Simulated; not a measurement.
A series of calculations on VH₂

### Relaxation

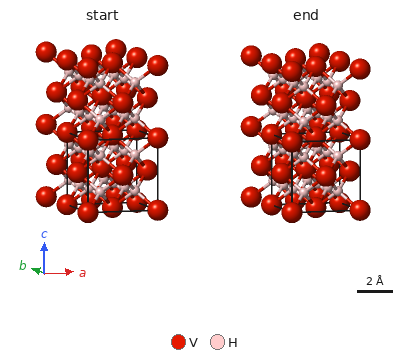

The structure of a crystal of VH2 (set up in Fm-3m) (coarse preliminary run) before (left) and after (right) a relaxation, at one scale.

The picture is a ball-and-stick view of the conventional cell (4 times the calculation's cell), repeated 1 × 2 × 2 with one cell outlined, seen slightly off an axis. Lengths and directions refer to the drawn axes.

Level of theory: DFT PBEsol, scalar-relativistic, plane waves, PAW. Settings: plane-wave cutoff 420 eV; k-point mesh 8 × 8 × 8; occupations gaussian; smearing width 0.1 eV; no spin polarisation; cell and atoms relaxed; force threshold 0.05 eV/Å; at most 80 steps.

Question: What changed between the two?

Answer: Over 2 accepted moves (3 points after the start) the energy falls by 57.1 meV per cell of the calculation. All forces vanish by symmetry, so only the cell relaxes. The pressure goes from −12.23 to −0.28 GPa. At 1 point the geometry stayed and the basis and grid were re-selected for the new cell (energy shift of 2.2 meV per cell of the calculation at most each time). No atom moves by more than 0.005 Å relative to the cell. The volume changes by −7.1 %, with a = b = c 4.271 → 4.168 Å (−2.4 %). Near-neighbour distances that change, for instance: V–V 3.020 → 2.947 Å, H–V 1.849 → 1.805 Å. The space group stays Fm-3m (No. 225). Cost: 3.2 s on 1 thread of Arm Neoverse V1, on a shared host, peak memory 0.27 GiB.

### Relaxation

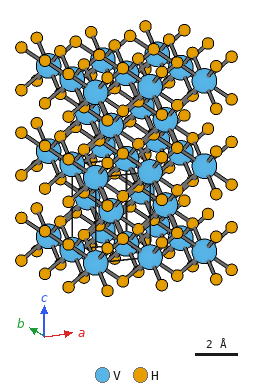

This is the input geometry for a relaxation of solid VH2 (set up in I4/mmm). Style: ball-and-stick. Shown: the cell of the calculation, repeated 2 × 2 × 2 with one cell outlined, slightly off an axis.

Case: biaxial strain in the a-b plane of -3.0 %; c and atoms relaxed.

These are results of an electronic-structure code, DFT PBEsol, scalar-relativistic, plane waves, PAW, not measurements.

The input:
```yaml
crystal:
  lattice:
    - [2.0196255882, 2.0196255882, 0.0]
    - [-2.0196255882, 2.0196255882, 0.0]
    - [0.0, 0.0, 4.239131647]
  atoms:
    - { symbol: V, position: [0.0, 0.0, 0.0] }
    - { symbol: V, position: [0.5, 0.5, 0.5] }
    - { symbol: H, position: [0.0, 0.5, 0.75] }
    - { symbol: H, position: [0.5, 0.0, 0.75] }
    - { symbol: H, position: [0.5, 0.0, 0.25] }
    - { symbol: H, position: [0.0, 0.5, 0.25] }
basis:
  ecutwfc: 420
kpoints:
  mp_grid: { grid: [12, 12, 8] }
hamiltonian:
  xc: pbesol
scf:
  occupations: { method: gaussian, width: 0.1 }
output:
  forces: true
  stress: true
  eigenvalues: true
relax:
  adjacent_minimum: "off"
  f_tol: 0.008
  max_steps: 40
  cell: { stress_tol: 0.015, fix: [a, b, gamma] }
```

Launched with:
```bash
dft run input.yaml --threads 1 --pin off --max-ram 2560MiB --backend cpu --events-out ev --progress --plain --runs-dir out
```

What does the optimiser find from here?

Answer. After 3 accepted moves (5 points after the start) the energy has fallen by 0.4 meV per atom. All forces vanish by symmetry, so only the cell relaxes. The pressure goes from 8.91 to 7.13 GPa. At 2 points the geometry stayed and the basis and grid were re-selected for the new cell (energy shift of 0.1 meV per atom at most each time). The atoms keep their places relative to the cell (all moves are under 0.005 Å). The volume changes by +0.8 %, with a = b unchanged at 2.856 Å, c 4.239 → 4.274 Å (+0.8 %). Near-neighbour distances that change, for instance: V1–V2 2.928 → 2.940 Å, V1–H3 1.778 → 1.784 Å.

### Series

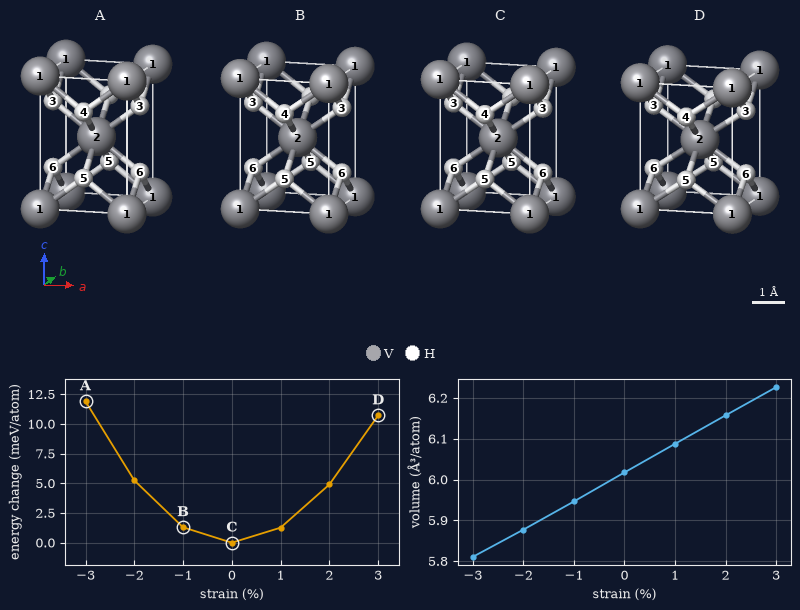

Members of a series of calculations on solid VH2 (set up in Fm-3m), marked on the first curve. The picture is a ball-and-stick view of the cell of the calculation, seen slightly off an axis.

Method: DFT PBEsol, scalar-relativistic, plane waves, PAW. Set-up: plane-wave cutoff 420 eV; k-point mesh 12 × 12 × 8; occupations gaussian; smearing width 0.1 eV; no spin polarisation.

Describe the series.

Biaxial strain in the a–b plane, c and atoms relaxed. A (strain −3.0 %): energy change 11.9 meV/atom, volume 5.81 Å³ per atom. B (strain −1.0 %): energy change 1.3 meV/atom, volume 5.95 Å³ per atom. C (strain 0.0 %): energy change 0.0 meV/atom, volume 6.02 Å³ per atom. D (strain 3.0 %): energy change 10.7 meV/atom, volume 6.23 Å³ per atom. The rest compares A with D. Cell: a = b 2.856 → 3.033 Å (+6.2 %), c 4.274 → 4.061 Å (−5.0 %). Volume +7.2 %. Some distances before and after: H–V 1.784 → 1.825 Å.
